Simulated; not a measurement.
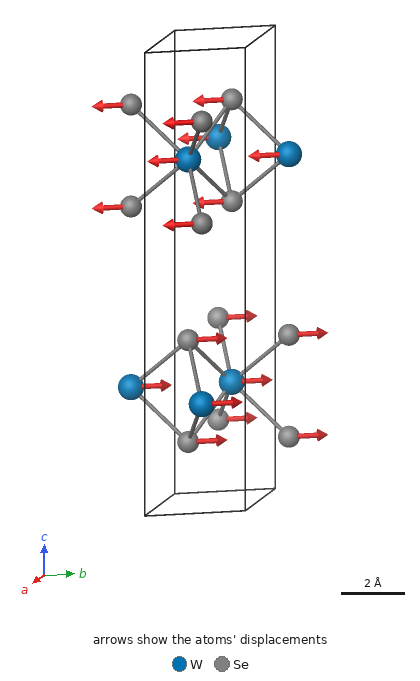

Lattice vibrations of solid WSe$_{2}$, space group P6₃/mmc (No. 194), at the zone centre. The optical levels lie at 4 (×2), 6, 168 (×4), 239 (×4), 242 (×2), 298 (×2) cm⁻¹. One mode is drawn. The red arrows are the displacements of the atoms (eigenvector over the root of the mass), of arbitrary overall length and sign. Style: ball-and-stick. Shown: the cell of the calculation, slightly off an axis.

Level of theory: DFT PBE, scalar-relativistic, plane waves, PAW. Set-up: plane-wave cutoff 420 eV; k-point mesh 12 × 12 × 2; occupations gaussian; smearing width 0.05 eV; no spin polarisation.

Frequencies are those without the non-analytic (LO–TO) term.

> Which of these frequencies is the drawn mode's?

The level at 4 cm⁻¹. This is the E₂g mode (doubly degenerate; one member of the set is drawn), the lowest optical level, Raman-active by symmetry. All motion is along b; whole layers move rigidly against one another; the kinetic energy is shared as W 54 %, Se 46 %. The frequency is so near zero that its sign isn't certain.

Limits of the set-up: without a dispersion correction the spacing of layers or molecules that only dispersion holds together is unreliable.

The PBE phonon run behind this took 64 s (wall time) on 2 threads of Intel Xeon 6975P-C (Granite Rapids), with a peak memory of 1.2 GiB. Launch command: `dft run input.yaml --threads 2 --pin off --max-ram 5120MiB --backend cpu --events-out ev --progress --plain --runs-dir out`. The host was shared with other jobs. The program was a development build.
